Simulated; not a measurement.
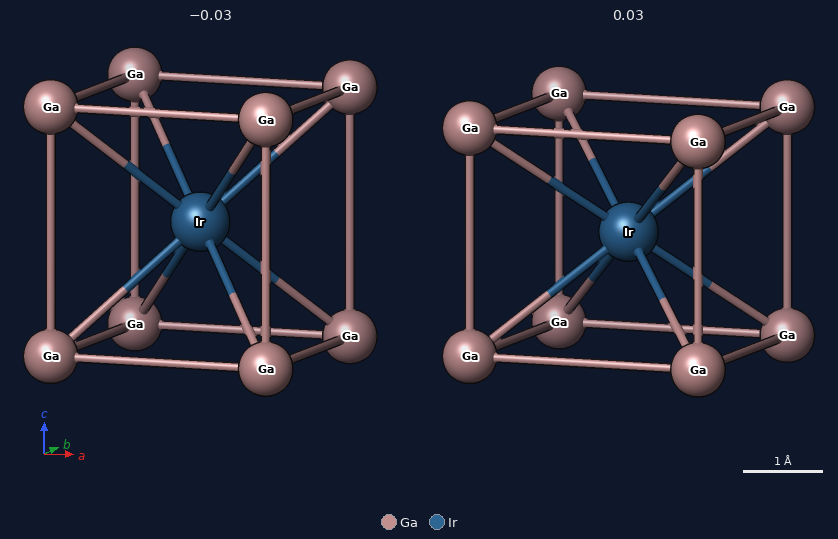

Crystalline GaIr (set up in Pm-3m), under biaxial strain in the a–b plane (c relaxed, atoms fixed by symmetry), with energies (extrapolated to zero smearing) counted from the relaxed crystal, which is the row at zero. The picture shows the first and the last member. Style: ball-and-stick. Shown: the cell of the calculation, slightly off an axis.

Computed with an electronic-structure code: DFT PBEsol, scalar-relativistic, plane waves, PAW. Settings: plane-wave cutoff 420 eV; k-point mesh 18 × 18 × 18; occupations gaussian; smearing width 0.1 eV; no spin polarisation; force threshold 0.008 eV/Å.

```
strain  energy (meV/atom)  a (Å)  c (Å)
 −0.03               3.19  2.929  3.199
 −0.02                  ?      ?      ?
 −0.01               0.79  2.989  3.081
   0.0               0.00  3.020  3.020
  0.01               2.63  3.050  2.986
  0.02              10.56  3.080  2.956
  0.03              23.46  3.110  2.928
```

Question: One row is withheld. What does the calculation give there?

Answer: A parabola through three neighbouring rows (−0.03, −0.01, 0.0) gives, with Lagrange weights, (0.3333)(3.19) + (1.0000)(0.79) + (−0.3333)(0.00) = 1.85 meV/atom. The calculation gives 1.50 meV/atom (a = 2.959 Å, c = 3.142 Å). The estimate is 0.35 meV/atom too high. From the first member to the last: Ga–Ga 3.199 → 2.928 Å, Ir–Ir 3.199 → 2.928 Å, Ga–Ga 2.929 → 3.110 Å.

The whole series:

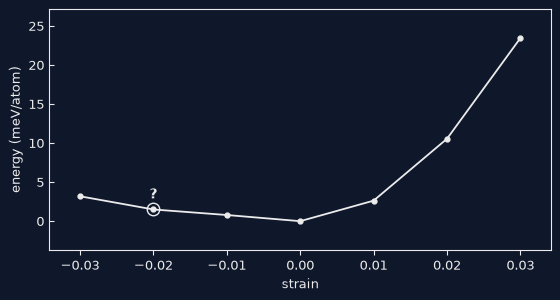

Each member starts from this one structure; whether another phase lies lower wasn't checked.

Wall-clock times with 2 atoms in the input, where recorded: PBEsol single point, 4.9 s on one thread of Arm Neoverse V2; PBEsol cell relaxation (6 runs), 40 to 45 s each on one thread of Intel Xeon 6975P-C (Granite Rapids). Launch command: `dft run input.yaml --threads 1 --pin off --max-ram 2560MiB --backend cpu --events-out ev --progress --plain --runs-dir out`. Each time covers all that its run computed. The hosts were shared with other jobs. The program was a development build.
